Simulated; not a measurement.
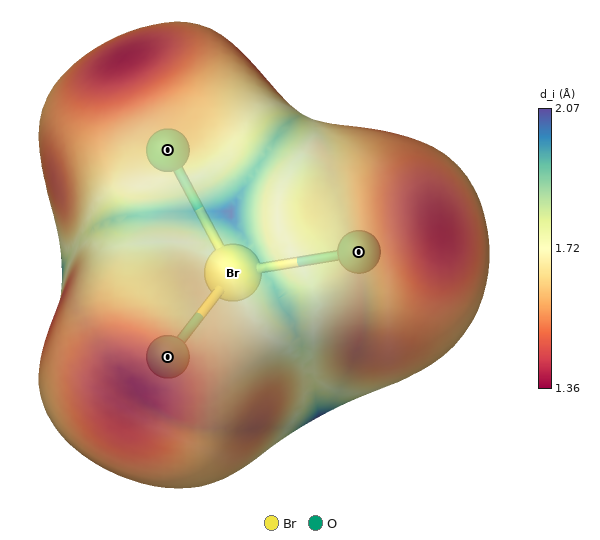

Hirshfeld surface computed for one BrO3 unit (covalently bonded non-metal atoms) in CsBrO$_{3}$ in space group R3m, coloured by d_i.

The surface is where the fragment's share of the procrystal density (the sum of the densities of spherically averaged neutral Hartree-Fock atoms) equals one half. d_i and d_e are the distances from the surface to the nearest nucleus inside and outside. From Rb on the atoms have core potentials, so only their outer electrons count.

Origin of the cell: the geometry relaxed with DFT PBE, scalar-relativistic, plane waves, PAW.

```cif
data_structure
_symmetry_space_group_name_H-M 'P 1'
_symmetry_Int_Tables_number 1
_cell_length_a 6.6288
_cell_length_b 6.6288
_cell_length_c 8.7587
_cell_angle_alpha 90.000
_cell_angle_beta 90.000
_cell_angle_gamma 120.000
_cell_volume 333.30
loop_
_atom_site_label
_atom_site_type_symbol
_atom_site_fract_x
_atom_site_fract_y
_atom_site_fract_z
_atom_site_occupancy
Cs1 Cs 0.33333 0.66667 0.66104 1
Br1 Br 0.33333 0.66667 0.13315 1
O1 O 0.06465 0.53233 0.05607 1
O2 O 0.46767 0.93535 0.05607 1
O3 O 0.46767 0.53233 0.05607 1
Cs2 Cs 0.00000 0.00000 0.99437 1
Br2 Br 0.00000 0.00000 0.46648 1
O4 O 0.73132 0.86566 0.38941 1
O5 O 0.13434 0.26868 0.38941 1
O6 O 0.13434 0.86566 0.38941 1
Cs3 Cs 0.66667 0.33333 0.32770 1
Br3 Br 0.66667 0.33333 0.79982 1
O7 O 0.39799 0.19899 0.72274 1
O8 O 0.80101 0.60201 0.72274 1
O9 O 0.80101 0.19899 0.72274 1
```

Q: What is the shortest distance from the fragment to an atom outside it?

A: Br–O, 3.20 Å.

Q: How is the surface shared among contacts (nearest atom inside ··· nearest atom outside)?

A: O···Cs 50 %, O···O 22 %, Br···O 15 %, O···Br 13 %. The surface faces 13 neighbours with more than 2 % of its area each: 7 Cs + 3 Br + 3 O.

Q: Give the size and shape of the surface.

A: It encloses about 59 Å³, has an area of about 79 Å² and a globularity of 0.92 (1 for a sphere).

Timing: the PBE cell relaxation behind this (5 atoms in its input) took 28 s (wall time) on one thread of AMD EPYC 7R43 (Zen 3). The command was `dft run input.yaml --threads 1 --pin off --max-ram 2560MiB --backend cpu --events-out ev --progress --plain --runs-dir out`. The host was shared, and the program was a development build.
